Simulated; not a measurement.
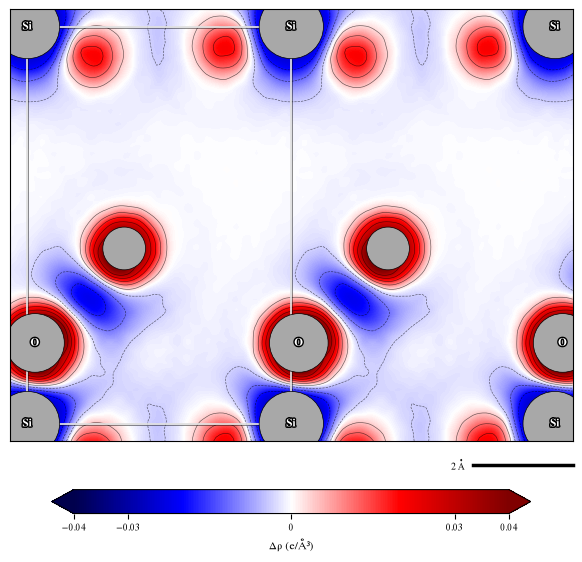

SiO2. Difference of the valence pseudo-densities of two functionals at the same geometry, on the (110) plane of the calculation cell: one of LDA and r2SCAN less the other.

Space group R32; a cell that goes back to a database of computed crystals (as listed there, or changed since), not necessarily the ambient phase.

Both computed with an electronic-structure code (plane waves, PAW), on the same k-point mesh. Grey discs cover the atomic cores.

### Which was subtracted from which, and what does the map show?

It is r2SCAN less LDA. Against LDA, r2SCAN gives less density around Si (−0.005 e/Å³ on average at 0.9 Å from the nucleus), more density around O (+0.021 e/Å³ on average at 0.7 Å from the nucleus) and a change of +0.010 e/Å³ at the midpoint of Si–O.

Time and hardware: of two timed runs behind this (inputs of 9 atoms), the shorter took 34 s of wall time and the longer 42 s, on 4 threads of Arm Neoverse N1. The hosts were shared with other jobs. The program was a development build.
